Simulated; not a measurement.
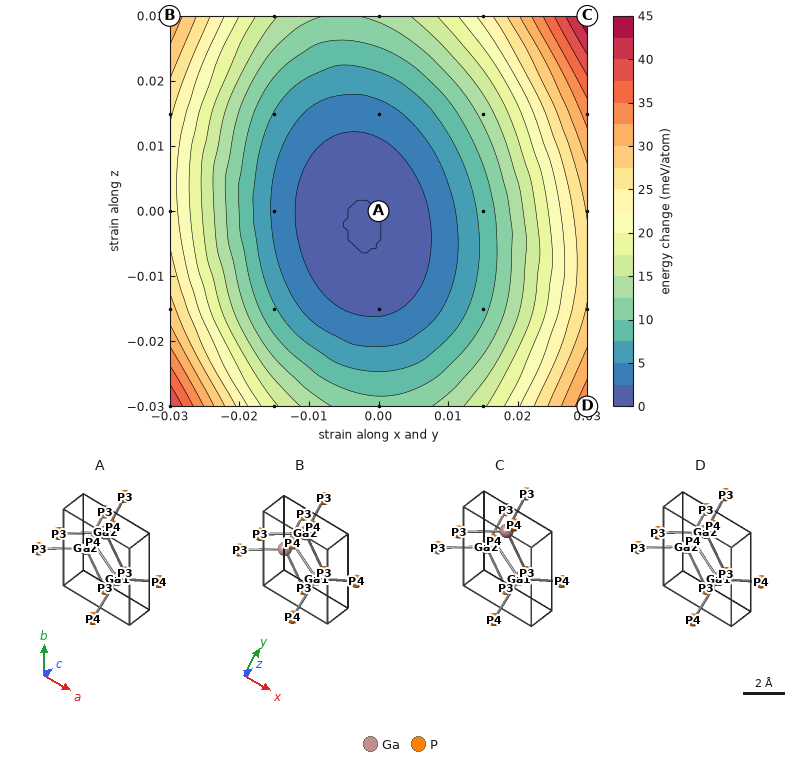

Energy scan for crystalline GaP (P6_3mc), in which the cell is strained equally along x and y and separately along z, with the atoms kept at their fractional coordinates. x, y and z are the Cartesian axes of the input. The map is interpolated between the computed points (dots). The lettered frames are marked on it. Style: ball-and-stick. Shown: the cell of the calculation, along the c axis, with a slight tilt.

Computed with DFT PBEsol, scalar-relativistic, plane waves, PAW. Settings: plane-wave cutoff 420 eV; k-point mesh 12 × 12 × 4; occupations gaussian; smearing width 0.05 eV; no spin polarisation. Energies (free energies at the smearing named) are counted from the cell as listed in its source, which wasn't relaxed.

Q: What does the map show?

A: In pairs of (strain along x and y; strain along z): the lowest computed point lies at (0.000, 0.000) (0.0 meV/atom), the highest at (0.030, 0.030) (44.6 meV/atom). The valley is tilted: raising the in-plane strain is made harder by raising the strain along z. Over the ranges scanned the energy rises more along the first axis, the in-plane strain. The pressure runs from −6.5 GPa at (0.030, 0.030) to 8.6 GPa at (−0.030, −0.030). The frames lie at A (0.000, 0.000): 0.0 meV/atom, B (−0.030, 0.030): 32.1 meV/atom, C (0.030, 0.030): 44.6 meV/atom, D (0.030, −0.030): 34.6 meV/atom.

Cost: 25 of the runs behind this (PBEsol single point; inputs of 4 atoms) took 7.9 to 21 s of wall time each (median 13 s), on one thread of Intel Xeon at 2.7 GHz. Launch command: `dft run input.yaml --threads 1 --pin off --max-ram 2560MiB --backend cpu --events-out ev --progress --plain --runs-dir out`. The hosts were shared with other jobs. The program was a development build.
